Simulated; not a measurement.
ZrO2: several calculations on one system

## 1. Vibrations

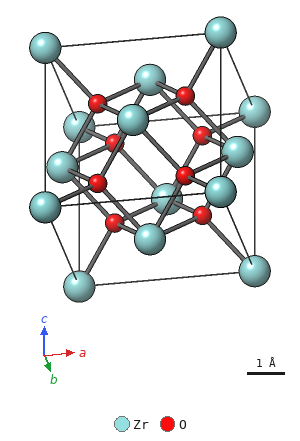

Lattice vibrations of solid ZrO₂ relaxed at 35 GPa, at the zone centre. Style: ball-and-stick. Shown: the conventional cell (4 times the calculation's cell), from a free direction. Lengths and directions refer to the drawn axes.

These are results of DFT PBEsol, scalar-relativistic, plane waves, PAW, not measurements.

Input file:
```yaml
crystal:
  lattice:
    - [0.0, 2.4414637479, 2.4414637479]
    - [2.4414637479, 0.0, 2.4414637479]
    - [2.4414637479, 2.4414637479, 0.0]
  atoms:
    - { symbol: Zr, position: [0.0, 0.0, 0.0] }
    - { symbol: O, position: [0.25, 0.25, 0.25] }
    - { symbol: O, position: [0.75, 0.75, 0.75] }
basis:
  ecutwfc: 420
kpoints:
  mp_grid: { grid: [8, 8, 8] }
hamiltonian:
  xc: pbesol
scf:
  occupations: { method: fixed }
output:
  eigenvalues: true
phonons:
  method: dfpt
  dielectric: true
  rigid_motions: translations
  eigenvectors: true
```

Run as
```bash
dft run input.yaml --threads 1 --pin off --max-ram 3072MiB --backend cpu --events-out ev --progress --plain --runs-dir out
```

Frequencies are those without the non-analytic (LO–TO) term.

List the optical modes.

Answer. The calculation's cell holds 3 atoms, so there are 6 optical modes, in 2 levels. The optical modes span T₁u + T₂g. No level is unstable.

```tsv
level	symmetry	frequency (cm⁻¹)	activity
1	T₁u	362	infrared-active
2	T₂g	665	Raman-active
```

The modes drawn as arrows (one member of each degenerate set):

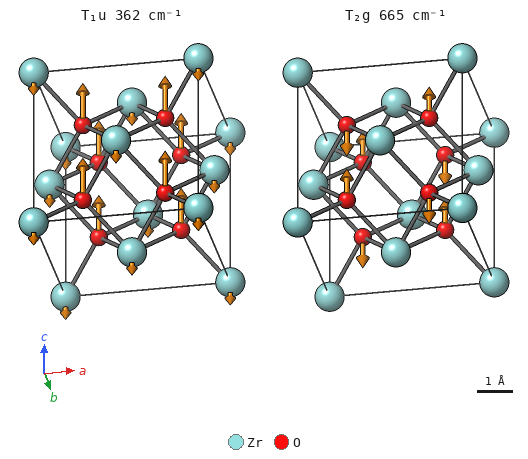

## 2. One mode

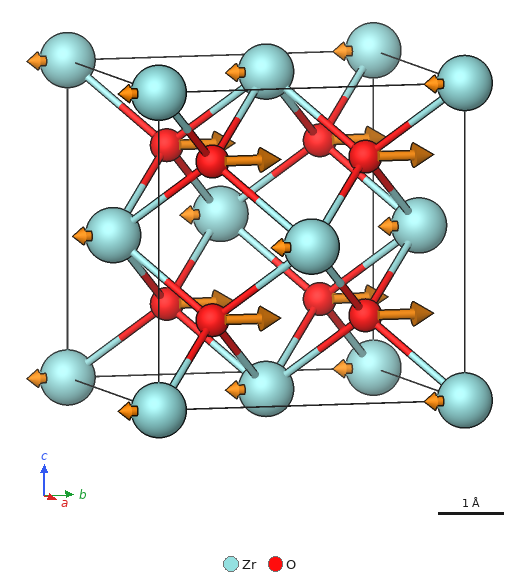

One vibrational mode of a crystal of ZrO$_{2}$ relaxed at 18 GPa at the zone centre. The orange arrows are the displacements of the atoms (eigenvector over the root of the mass), of arbitrary overall length and sign. A ball-and-stick model of the conventional cell (4 times the calculation's cell), seen slightly off an axis. Lengths and directions refer to the drawn axes.

Computed with an electronic-structure code, DFT PBEsol, scalar-relativistic, plane waves, PAW. Settings: plane-wave cutoff 420 eV; k-point mesh 8 × 8 × 8; occupations fixed; target pressure 18 GPa; no spin polarisation.

Frequencies are those without the non-analytic (LO–TO) term.

Q: What mode is this, and where does it lie in the spectrum?

A: This is the T₁u mode (triply degenerate; one member of the set is drawn) at 313 cm⁻¹, the lowest optical level, infrared-active by symmetry. The O sublattice moves against the Zr sublattice, along b; the kinetic energy is shared as O 74 %, Zr 26 %. Its infrared intensity is 97 (D/Å)²/amu for the set. The value is the transverse one; the longitudinal partner lies at 699 cm⁻¹.

## 3. One mode

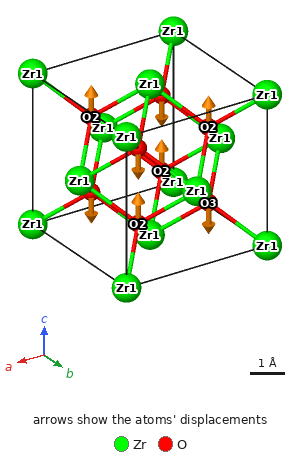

One vibrational mode of crystalline ZrO$_{2}$ relaxed at 7 GPa at the zone centre. The orange arrows give the relative displacements of the atoms. A ball-and-stick model of the conventional cell (4 times the calculation's cell), seen from a free direction. Lengths and directions refer to the drawn axes.

Computed with DFT PBEsol, scalar-relativistic, plane waves, PAW. (plane-wave cutoff 420 eV; k-point mesh 8 × 8 × 8; occupations fixed; target pressure 7 GPa; no spin polarisation)

Frequencies are those without the non-analytic (LO–TO) term.

What mode is this, and where does it lie in the spectrum?

Answer. This is the T₂g mode (triply degenerate; one member of the set is drawn) at 17.6 THz, the highest optical level, Raman-active by symmetry. The Zr atoms stay at rest; atoms of one kind move against one another, with no net shift of their sublattice.

## 4. Softest mode

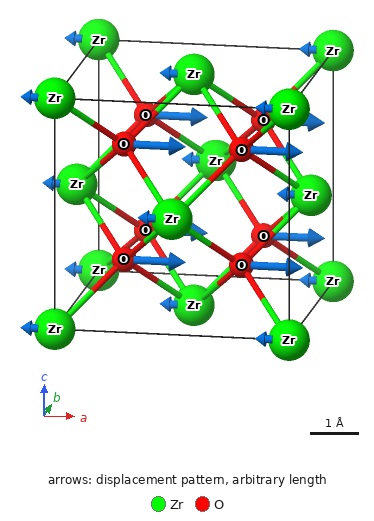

The lowest optical mode of a crystal of ZrO₂, space group Fm-3m (No. 225), at the zone centre. Displacements are drawn as blue arrows; their common scale and sign are arbitrary. The picture is a ball-and-stick view of the conventional cell (4 times the calculation's cell), seen slightly off an axis. Lengths and directions refer to the drawn axes.

Computed with DFT PBEsol, scalar-relativistic, plane waves, PAW.

The input:
```yaml
crystal:
  lattice:
    - [0.0, 2.5320190108, 2.5320190108]
    - [2.5320190108, 0.0, 2.5320190108]
    - [2.5320190108, 2.5320190108, 0.0]
  atoms:
    - { symbol: Zr, position: [0.0, 0.0, 0.0] }
    - { symbol: O, position: [0.25, 0.25, 0.25] }
    - { symbol: O, position: [0.75, 0.75, 0.75] }
basis:
  ecutwfc: 420
kpoints:
  mp_grid: { grid: [8, 8, 8] }
hamiltonian:
  xc: pbesol
scf:
  occupations: { method: fixed }
output:
  eigenvalues: true
phonons:
  method: dfpt
  dielectric: true
  rigid_motions: translations
  eigenvectors: true
```

Run as
```bash
dft run input.yaml --threads 1 --pin off --max-ram 3072MiB --backend cpu --events-out ev --progress --plain --runs-dir out
```

Frequencies are those without the non-analytic (LO–TO) term.

**Is the structure stable against all modes at this point?**

Yes: this softest mode has a real frequency, and so have all others here. That speaks for this wave vector alone: the rest of the zone isn't judged here. This is the T₁u mode (triply degenerate; one member of the set is drawn) at 246 cm⁻¹, the lowest optical level, infrared-active by symmetry. The O sublattice moves against the Zr sublattice, along a; the kinetic energy is shared as O 74 %, Zr 26 %. Its infrared intensity is 96 (D/Å)²/amu for the set. The value is the transverse one; the longitudinal partner lies at 649 cm⁻¹.

## 5. Softest mode

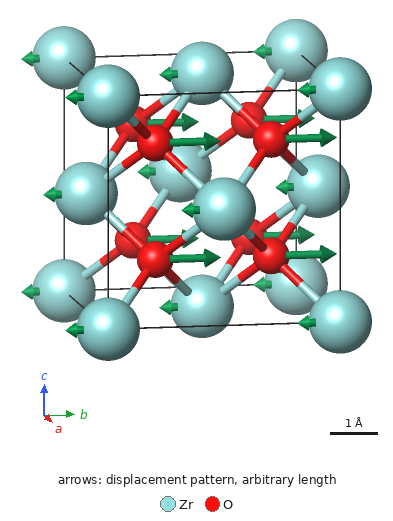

The lowest optical mode of crystalline ZrO2 at 0.98 times its rest volume, space group Fm-3m (No. 225), at the zone centre. Displacements are drawn as green arrows; their common scale and sign are arbitrary. Style: ball-and-stick. Shown: the conventional cell (4 times the calculation's cell), slightly off an axis. Lengths and directions refer to the drawn axes.

Level of theory: DFT PBEsol, scalar-relativistic, plane waves, PAW. Settings: plane-wave cutoff 420 eV; k-point mesh 8 × 8 × 8; occupations fixed; no spin polarisation.

Frequencies are those without the non-analytic (LO–TO) term.

### Is the structure stable against all modes at this point?

Yes: this softest mode has a real frequency, and so have all others here. That speaks for this wave vector alone: the rest of the zone isn't judged here. This is the T₁u mode (triply degenerate; one member of the set is drawn) at 269 cm⁻¹, the lowest optical level, infrared-active by symmetry. The O sublattice moves against the Zr sublattice, along b; the kinetic energy is shared as O 74 %, Zr 26 %. Its infrared intensity is 97 (D/Å)²/amu for the set. The value is the transverse one; the longitudinal partner lies at 665 cm⁻¹.

Time and hardware: 5 timed runs behind this (PBEsol phonon) needed 9.5 s to 6.3 min of wall time each (median 9.6 s), on one thread of AMD EPYC 9R45 (Zen 5) or Arm Neoverse V1. The hosts were shared with other jobs. The program was a development build.
